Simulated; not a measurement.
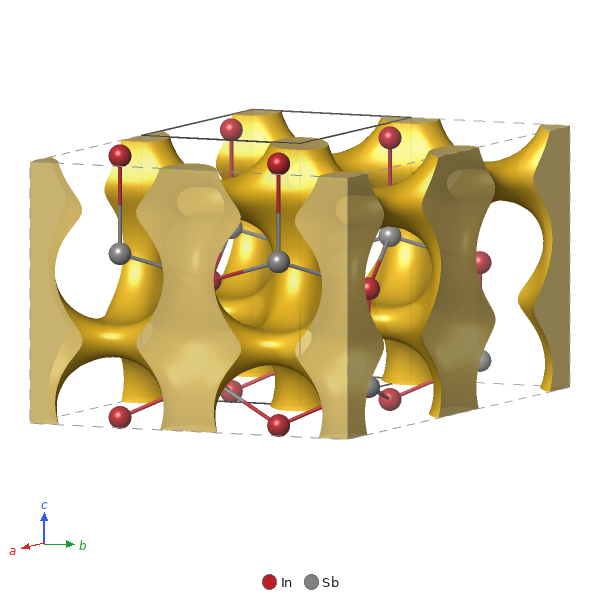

Crystal voids of InSb (P6_3mc): the yellow surface encloses the regions where the procrystal electron density, the sum of the densities of spherically averaged neutral Hartree-Fock atoms, is below 0.007 e/bohr³ (2×2×1 cells, view from a free direction). No self-consistent density enters. Pale faces close the region where the drawn box cuts it. From Rb on the atoms have core potentials, so only their outer electrons count. The usual level for crystal voids is 0.002 e/bohr³; this crystal has almost no region below it, so a higher level is used, which marks the interstitial space of lowest density.

Origin of the cell: coordinates from a relaxation with DFT PBE, scalar-relativistic, plane waves, PAW.

```cif
data_structure
_symmetry_space_group_name_H-M 'P6_3mc'
_symmetry_Int_Tables_number 186
_cell_length_a 4.6800
_cell_length_b 4.6800
_cell_length_c 7.7025
_cell_angle_alpha 90.000
_cell_angle_beta 90.000
_cell_angle_gamma 120.000
_cell_volume 146.10
loop_
_atom_site_label
_atom_site_type_symbol
_atom_site_symmetry_multiplicity
_atom_site_Wyckoff_symbol
_atom_site_fract_x
_atom_site_fract_y
_atom_site_fract_z
_atom_site_occupancy
In1 In 2 b 0.33333 0.66667 0.49938 1
Sb1 Sb 2 b 0.33333 0.66667 0.12512 1
```

**What share of the cell is void by this measure?**

The voids take about 26 % of the cell (39 Å³ of 146.1 Å³) and are bounded by about 76 Å² of surface per cell.

**What shape does the empty space take in three dimensions?**

Where they connect, they form a three-dimensional network.

**How low does the density fall, and where?**

To about 0.0027 e/bohr³ near 0.00, 0.00, 0.33 (fractional), 3.0 Å from the nearest nucleus.

**At what density do the voids first join through the crystal?**

At about 0.0041 e/bohr³, as one-dimensional channels along [001].

The PBE cell relaxation behind this (8 atoms in its input) took 5.8 min of wall time on one thread of AMD EPYC 7R43 (Zen 3), with a peak memory of 1.3 GiB. Command: `dft run input.yaml --threads 1 --pin off --max-ram 2560MiB --backend cpu --events-out ev --progress --plain --runs-dir out`. The host was shared with other jobs. The program was a development build.
